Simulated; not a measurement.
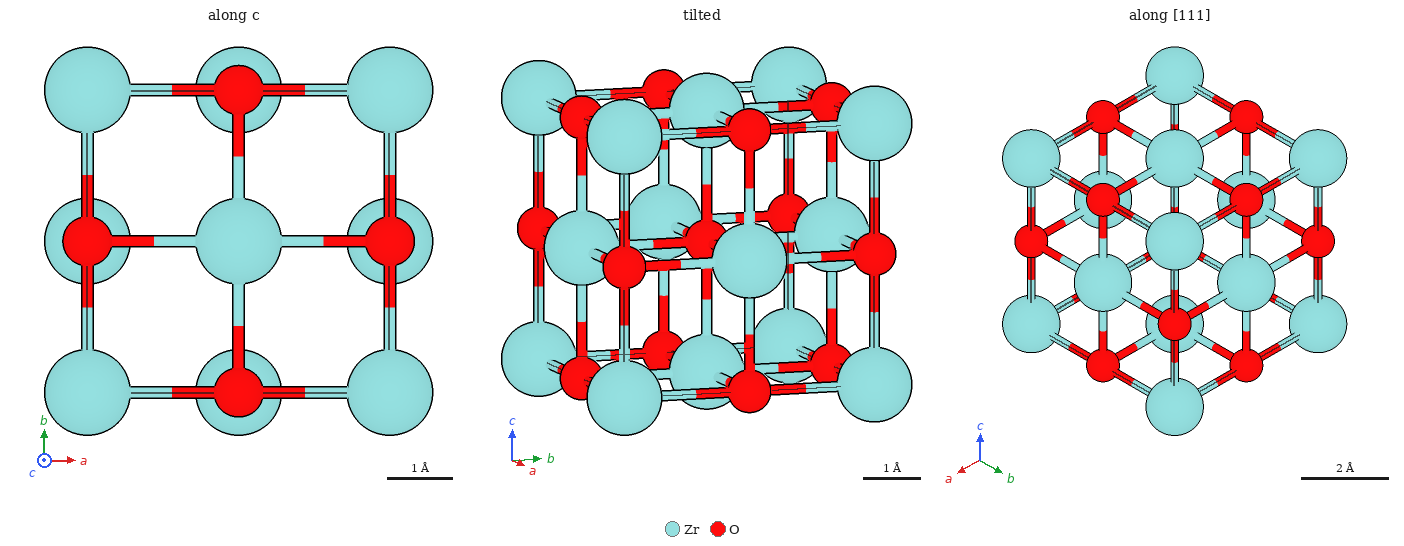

The image is a ball-and-stick drawing of a crystal, viewed along the c axis, slightly off an axis and along [111]. One conventional unit cell is framed, with atoms on its boundary repeated.

Question: What is the chemical formula?

Answer: ZrO. The cell holds 4 Zr, 4 O, counting shared atoms by their share.

Question: What are the crystal system and the lattice centring?

Answer: Face-centred cubic.

Question: Name the structure type.

Answer: Rock salt (NaCl type).

Question: Is the bonded network molecular, chain-like, layered or three-dimensional?

Answer: The bonds build a three-dimensional framework.

Origin of the cell: a structure as deposited in the Crystallography Open Database. The cell was then strained or its atoms displaced on purpose. It went into a calculation with the program.

At this level of theory the cell isn't at rest (stretched, at -10 GPa), so its distances can differ from those at equilibrium, the more so the softer the solid.

The PBE single point behind this (2 atoms in its input) took 2.7 s of wall time on one thread (processor not recorded). The program was a development build.
